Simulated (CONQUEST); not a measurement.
**Run report: TiPbO3, single-point calculation at one volume of an equation of state**

TiPbO3 (5 atoms in the cell), computed with Kohn-Sham DFT of a periodic cell, LDA, PseudoDojo NC LDA, no spin polarisation (CONQUEST 1.3).

The structure derives from a Materials Project entry. It belongs to a series of runs on one base structure; here: volume scaled by 1.04.

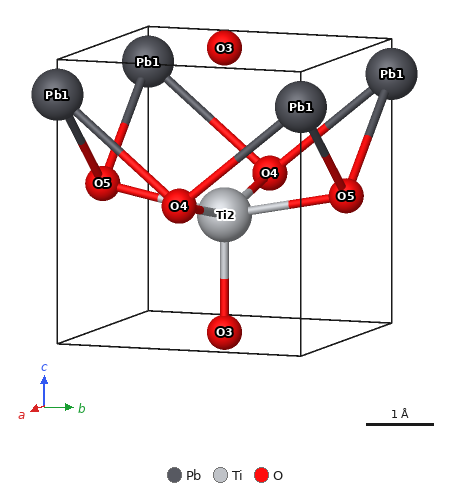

The structure (ball-and-stick view of the cell of the calculation, seen slightly off an axis; atoms are numbered from 1 in the order of the input). Near neighbours in the crystal (not all of them lie inside the picture): Pb has 4 O at 2.54 Å; Ti has 5 O at 1.79 to 2.00 Å; O has 1 Ti at 1.79 Å; O has 2 Pb at 2.54 Å and 2 Ti at 2.00 Å.

### Input file
```
IO.Title TiPbO3
IO.Coordinates coords.dat
IO.FractionalAtomicCoords T
IO.Iprint 2
IO.Iprint_init 1
General.NumberOfSpecies 3
General.PseudopotentialType hamann
AtomMove.TypeOfRun static
AtomMove.FullStress T
Grid.PointsAlongX 48
Grid.PointsAlongY 48
Grid.PointsAlongZ 48
DM.SolutionMethod diagon
Diag.MPMesh T
Diag.GammaCentred T
Diag.MPMeshX 7
Diag.MPMeshY 7
Diag.MPMeshZ 6
Diag.kT 0.00183747
minE.SCTolerance 1e-6
SC.MaxIters 100
IO.AtomChargeOutput T
%block ChemicalSpeciesLabel
1 207.200 Pb
2 47.880 Ti
3 16.000 O
%endblock
```

Machine: 1 thread of AMD EPYC (Zen 3), 189 GiB of memory available, shared host.

Launched with:
```bash
OMP_NUM_THREADS=1 Conquest
```

### What the program printed
```
Simulation cell dimensions:     7.4278 a0 x     7.4278 a0 x     8.2057 a0

      Atomic coordinates (a0)
         Atom         X         Y         Z  Species
            1    0.0000    0.0000    7.1916        1
            2    3.7139    3.7139    3.4258        2
            3    3.7139    3.7139    0.0346        3
            4    0.0000    3.7139    4.1508        3
            5    3.7139    0.0000    4.1508        3

         Monkhorst-Pack mesh:   7 x   7 x   6 gamma-centred
        This calculation includes non-local pseudopotentials,
         with a maximum core radius of      8.12936695

    Job title: TiPbO3
    Job to be run: static calculation

    Ground state search:
      Support functions represented with PAO basis
      1:1 PAO to SF mapping
      Non-spin-polarised electrons
      Solving for the K matrix using diagonalisation
      Using Fermi-Dirac smearing

    Integration grid size:     48 x   48 x   48

    Integration grid spacing:  0.155 a0 x 0.155 a0 x 0.171 a0

    Number of species:  3
    --------------------------------------------------------
    |   #  mass (au)  Charge (e)  SF Rad (a0)  NSF  Label  |
    --------------------------------------------------------
    |   1    207.200      14.000        7.693   18  Pb     |
    |   2     47.880      12.000        8.377   19  Ti     |
    |   3     16.000       6.000        5.129   13  O      |
    --------------------------------------------------------
          SCF tolerance:                 0.00000100
          SCF iterations:               100

    LibXC version:  6. 2. 2
    Using the LDA functional Slater exchange
    Using the LDA functional Perdew & Wang

           radial cut-off to be used is taken to be max PAO cut-off radius for this species:    7.451751

           greatest ang. mom. for making density from PAOs:  2

           radial cut-off to be used is taken to be max PAO cut-off radius for this species:    8.129367

           greatest ang. mom. for making density from PAOs:  2

           radial cut-off to be used is taken to be max PAO cut-off radius for this species:    4.856058

           greatest ang. mom. for making density from PAOs:  2
    Minimum blocs/proc is     1728. Maximum blocs/proc is     1728
    set_atom_dens: In set_atomic_density, electrons :      44.000000000000
 matrix_size & matrix_size_padH =           76          76

    Screened ion int: energy:    -138.569011390523 Ha

    new_SC_potl: Starting.  Tolerance:  0.10000E-05

    PulayMixSC: Starting Pulay mixing, A_up =  0.500 A_dn =  0.500
    PulayMixSC: Spin non-polarised calculation.
          Harris-Foulkes Energy            :      -179.486248233203696 Ha
          (TS=0 as O(N) or entropic contribution is negligible)
          DFT Total Energy                 :      -178.794879628858155 Ha
          Total number of electrons        :        43.999999999999801
    PulayMixSC: Pulay iteration     1 residual:              0.84990E-02
          Harris-Foulkes Energy            :      -179.572800692105147 Ha
          GroundState Energy (E-(1/2)TS)   :      -179.573178646391085 Ha
          Free Energy (E-TS)               :      -179.573556600677023 Ha
          DFT Total Energy                 :      -176.428895418263522 Ha
          Total number of electrons        :        44.000012987528244
    PulayMixSC: Pulay iteration     2 residual:              0.17324E-01
          Harris-Foulkes Energy            :      -179.333330755222249 Ha
          (TS=0 as O(N) or entropic contribution is negligible)
          DFT Total Energy                 :      -179.154153052530546 Ha
          Total number of electrons        :        44.000014604946969
    PulayMixSC: Pulay iteration     3 residual:              0.38432E-02
          Harris-Foulkes Energy            :      -179.296349316405440 Ha
          (TS=0 as O(N) or entropic contribution is negligible)
          DFT Total Energy                 :      -179.243052714774024 Ha
          Total number of electrons        :        44.000018427882836
    PulayMixSC: Pulay iteration     4 residual:              0.21561E-02
          Harris-Foulkes Energy            :      -179.285869159327689 Ha
          (TS=0 as O(N) or entropic contribution is negligible)
          DFT Total Energy                 :      -179.270328120413240 Ha
          Total number of electrons        :        44.000021655005050
    PulayMixSC: Pulay iteration     5 residual:              0.12591E-02
          Harris-Foulkes Energy            :      -179.283216489172332 Ha
          GroundState Energy (E-(1/2)TS)   :      -179.283216506128127 Ha
          Free Energy (E-TS)               :      -179.283216523083894 Ha
          DFT Total Energy                 :      -179.275546585483823 Ha
          Total number of electrons        :        44.000027136334715
    PulayMixSC: Pulay iteration     6 residual:              0.83190E-03
          Harris-Foulkes Energy            :      -179.281936475772767 Ha
          (TS=0 as O(N) or entropic contribution is negligible)
          DFT Total Energy                 :      -179.281592181650097 Ha
          Total number of electrons        :        44.000026714914874
    PulayMixSC: Pulay iteration     7 residual:              0.18176E-03
          Harris-Foulkes Energy            :      -179.281871127037874 Ha
          (TS=0 as O(N) or entropic contribution is negligible)
          DFT Total Energy                 :      -179.281868876359567 Ha
          Total number of electrons        :        44.000027404435869
    PulayMixSC: Pulay iteration     8 residual:              0.21961E-04
          Harris-Foulkes Energy            :      -179.281870926520980 Ha
          (TS=0 as O(N) or entropic contribution is negligible)
          DFT Total Energy                 :      -179.281868869009401 Ha
          Total number of electrons        :        44.000028057531907
    PulayMixSC: Pulay iteration     9 residual:              0.12845E-04
          Harris-Foulkes Energy            :      -179.281870469239436 Ha
          (TS=0 as O(N) or entropic contribution is negligible)
          DFT Total Energy                 :      -179.281870457420240 Ha
          Total number of electrons        :        44.000028174505204
    PulayMixSC: Pulay iteration    10 residual:              0.13897E-05
          Harris-Foulkes Energy            :      -179.281870466013117 Ha
          (TS=0 as O(N) or entropic contribution is negligible)
          DFT Total Energy                 :      -179.281870465719550 Ha
          Total number of electrons        :        44.000028212137252
    PulayMixSC: Pulay iteration    11 residual:              0.32150E-06
    PulayMixSC: Reached SCF tolerance of  0.32150E-06 after     11 iterations
      | Number of electrons      =        44.000028
      |* band energy as 2Tr[K.H] =       -34.516167357562267 Ha
      |  screened ion-ion energy =      -138.569011390522519 Ha
      |  Ha correction           =        -0.425520164670325 Ha
      |  XC correction           =        -5.771177490424214 Ha
      |* Harris-Foulkes energy   =      -179.281870466013117 Ha
      |* DFT total energy        =      -179.281870465719550 Ha
      |  estimated accuracy      =        -0.000000000293568 Ha

    force: Forces on atoms (Ha/a0)
    force:  Atom   X              Y              Z
    force:     1  -0.0000000000  -0.0000000000  -0.0046242214
    force:     2  -0.0000000000   0.0000000000  -0.0085300237
    force:     3  -0.0000000000  -0.0000000000   0.0142155007
    force:     4   0.0000000000  -0.0000000000  -0.0007039806
    force:     5  -0.0000000000  -0.0000000000  -0.0007039806

    force: Maximum force :        0.01421550(Ha/a0) on atom         3 in z direction
    force: Force Residual:        0.00770995 Ha/a0
    force: Total stress:         11.30324960     0.00000000     0.00000000 GPa
                             0.00000000    11.30324960     0.00000000
                             0.00000000     0.00000000    10.99142979
    force: Average pressure:    -11.19930966 GPa

    force: Finished force
    get_E_and_F: Change in energy during last step of electronic optimisation:  0.32263E-08

    BIBLIOGRAPHY: Please consider citing the following references in the conquest.bib file

    CONQUEST:         Bowler2002pt, Miyazaki2004, Nakata2020
    Basis:            Bowler2019
    DM:               Bowler:2006xr
    Pseudopotentials: Hamann2013, Bowler2019
    XC references from LibXC:
      P. A. M. Dirac.,  Math. Proc. Cambridge Philos. Soc. 26, 376 (1930)
```

### File coords.dat
```
    7.4277659905     0.0000000000     0.0000000000
    0.0000000000     7.4277659905     0.0000000000
    0.0000000000     0.0000000000     8.2057338382
5
  0.0000000000   0.0000000000   0.8764120500 1 T T T
  0.5000000000   0.5000000000   0.4174855600 2 T T T
  0.5000000000   0.5000000000   0.0042176800 3 T T T
  0.0000000000   0.5000000000   0.5058423500 3 T T T
  0.5000000000   0.0000000000   0.5058423500 3 T T T
```

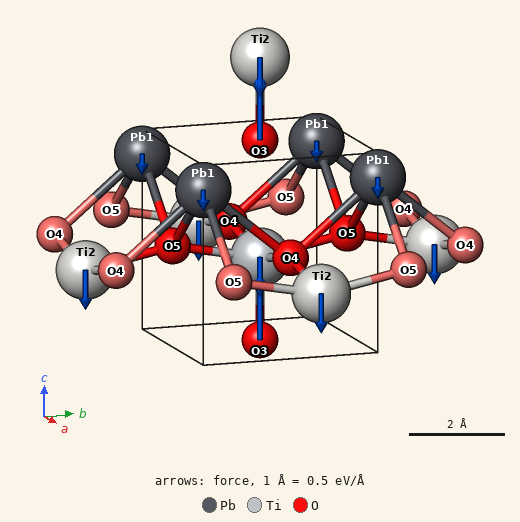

Forces on the atoms as blue arrows (ball-and-stick view of the cell of the calculation, seen slightly off an axis; neighbours outside the cell are drawn fainter; atoms are numbered from 1 in the order of the input); the smallest are left out. The largest act on O3 (0.73 eV/Å); Ti2 (0.44 eV/Å); Pb1 (0.24 eV/Å). The geometry is not a stationary point of this energy.

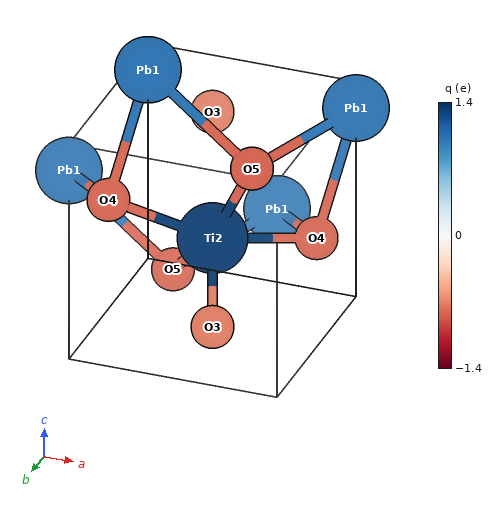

Mulliken charges, as the colour of each atom (ball-and-stick view of the cell of the calculation, seen at an oblique angle; atoms are numbered from 1 in the order of the input). By element: Pb +1.04, Ti +1.33 and O −0.82 to −0.71 e.

### Results in brief

- outcome: converged
- space group (tolerance 0.01 Å): P4mm (99)
- electrons treated: 44
- free energy: −4878.5082 eV
- Fermi energy: −6.748 eV
- gap on the k-point mesh: 1.81 eV
- pressure: −11.20 GPa
- largest force (length of the vector): 0.731 eV/Å
- wall time: 7.1 min
- peak memory: 1 GiB

### Notes

Spin–orbit coupling is left out, which matters for Pb. The cell is under a tension of 11.2 GPa at this level, so it is not at its equilibrium volume.
